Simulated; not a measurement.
Read the following structure.

```yaml
crystal:
  lattice:
    - [4.88053, 0.00000, 0.00000]
    - [0.00000, 4.88053, 0.00000]
    - [0.00000, 0.00000, 3.23790]
  atoms:
    - { symbol: Hf, position: [0.00000, 0.00000, 0.00000] }
    - { symbol: Hf, position: [0.50000, 0.50000, 0.50000] }
    - { symbol: O, position: [0.19479, 0.19479, 0.50000] }
    - { symbol: O, position: [0.30521, 0.69479, 0.00000] }
    - { symbol: O, position: [0.69479, 0.30521, 0.00000] }
    - { symbol: O, position: [0.80521, 0.80521, 0.50000] }
```

Q: Describe what this structure looks like.

A: Formula: HfO$_{2}$. The symmetry is that of P4_2/mnm (No. 136), on a primitive tetragonal lattice. In terms of structure types, this is rutile. The cell has 6 atoms, namely 2 Hf, 4 O. The polyhedra are HfO6 octahedra; they share corners and edges. The coordination shell of Hf holds six O in a distorted octahedral arrangement at 2.10 Å. O bonds to three Hf at 2.10 Å. Some metal-metal contacts may not be counted. The bonds build a three-dimensional framework.

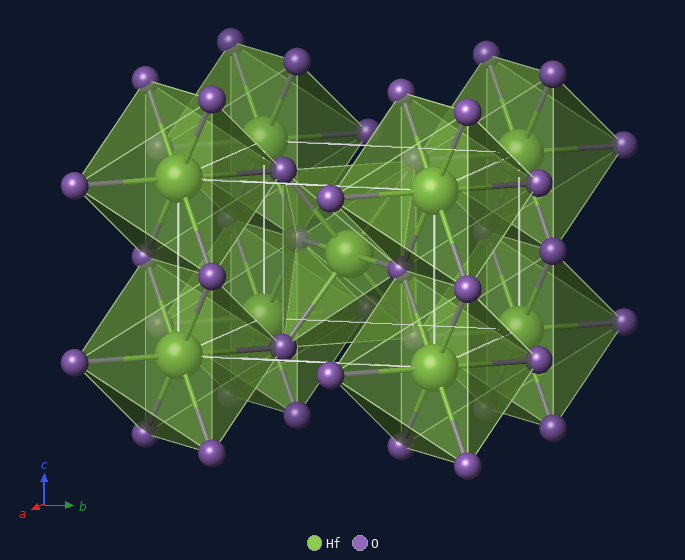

We look at a polyhedral model of the crystal slightly off an axis. Thin lines show the conventional unit cell, with boundary atoms drawn in all their periodic places. A few atoms beyond the faces are included.

The structure comes from a structure listed in the Materials Project, with elements exchanged, so it need not be a known form of the compound. Earlier steps of the study may have refined or changed the cell and positions. It went into a calculation with the program.

Run time: a run of the calculation behind this (6 atoms in its input, 3 SCF iterations) took 25 s of wall time on one thread of AMD EPYC 7R43 (Zen 3), with a peak memory of 0.47 GiB. The command was `dft run input.yaml --threads 1 --pin off --max-ram 2560MiB --backend cpu --events-out ev --progress --plain --runs-dir out`. The host was shared, and the program was a development build.
